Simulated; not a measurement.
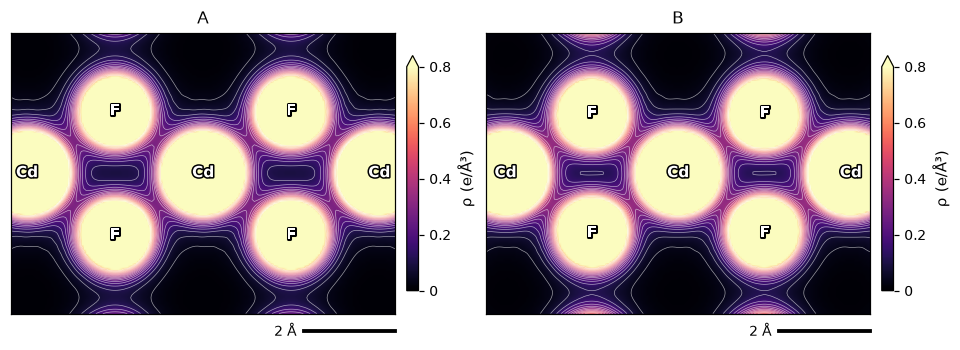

CdF2. The valence pseudo-density of two cells that differ in size and shape, on the (11̄0) plane of each (indices in the axes of the calculation cell), at one length scale and on one colour scale; one has 12.5 and the other 13.5 Å³ an atom.

All numbers below come from DFT PBEsol, scalar-relativistic, plane waves, PAW.

In a PAW calculation such maps are meaningful between the atoms, not at the nuclei.

The larger cell:

```
Cd F
1.0
     0.00000    2.72750    2.72750
     2.72750    0.00000    2.72750
     2.72750    2.72750    0.00000
Cd F
1 2
Direct
  0.00000 0.00000 0.00000
  0.25000 0.25000 0.25000
  0.75000 0.75000 0.75000
```

The smaller cell: a = 3.744 Å, b = 3.744 Å, c = 3.781 Å, α = 59.67°, β = 59.67°, γ = 60.66°.

Q: Which panel shows the smaller cell, and what does the compression change?

A: Panel B is the smaller cell, by 8 % in volume. From the larger cell to the smaller, the shortest Cd–F contact goes from 2.36 to 2.30 Å, and the density at its midpoint from 0.3 to 0.35 e/Å³; the pressure goes from −3.9 to 4.9 GPa; the Kohn–Sham gap goes from 2.8 eV to 3.1 eV.

Timing: of two timed runs behind this (PBEsol single point; inputs of 3 atoms), the shorter took 2.1 s of wall time and the longer 3.7 s, on one thread of Arm Neoverse V1. Launch command: `dft run input.yaml --threads 1 --pin off --max-ram 2048MiB --backend cpu --events-out ev --progress --plain --runs-dir out`. The hosts were shared with other jobs. The program was a development build.
